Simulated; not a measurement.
System: rocksalt RbCl, space group Fm-3m (No. 225), 2 atoms in the primitive cell, relaxed with r2SCAN; unstrained, cubic a = 6.611 Å. The cell is strained along x with the other two lengths held; symmetry fixes the atoms. Points keep the names of the unstrained cell; those that the strain makes unlike carry their directions on the cubic axes x, y, z. Level of theory: PBE, built-in PAW set, no spin polarisation, no spin-orbit coupling, 6×6×6 k mesh, 420 eV cutoff, Fermi-Dirac smearing of 0.02 eV.

At 0 % the lowest conduction levels at the points plotted lie 4.96 eV (Γ), 6.22 eV (X [100]) and 6.22 eV (X [010]/[001]) above the valence top at Γ.

Q: How does each level move from −3.57 % to +3.73 %?

A: Γ falls by 0.20 eV, X [100] rises by 0.15 eV and X [010]/[001] rises by 0.04 eV. Unstrained, the X points are equivalent. At +3.73 % the lowest conduction level is 6.21 eV at X [010]/[001] and 6.26 eV at X [100] above the valence top, a splitting of 0.05 eV, or 13 meV for each 1 % of strain on average. The lowest is the one at Γ, over the whole range, so among these points the gap stays direct.

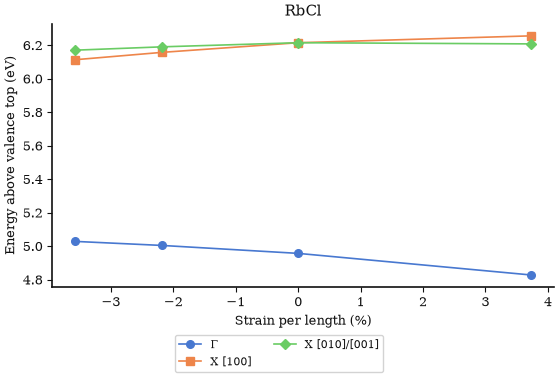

Lowest conduction level at each named k point, counted from the valence-band top at Γ.

| strain | Γ (eV) | X [100] (eV) | X [010]/[001] (eV) |
| --- | --- | --- | --- |
| −3.57 % | 5.03 | 6.11 | 6.17 |
| −2.18 % | 5.00 | 6.16 | 6.19 |
| 0 % | 4.96 | 6.22 | 6.22 |
| +3.73 % | 4.83 | 6.26 | 6.21 |

The strain splits the threefold valence top at Γ, and levels count from its highest part. LDA, GGA and most meta-GGA functionals understate gaps. The usual form of RbCl is rocksalt.

Cost: 4 timed runs behind this (PBE single point; inputs of 2 atoms) needed 0.51 to 1.3 s of wall time each, on 4 threads of various Arm Neoverse and Intel Xeon processors. Launch command: `dft run input.yaml --threads 4 --pin off --max-ram 5529MiB --backend cpu --events-out ev --progress --plain --runs-dir out`. The hosts were shared, and the program was a development build.
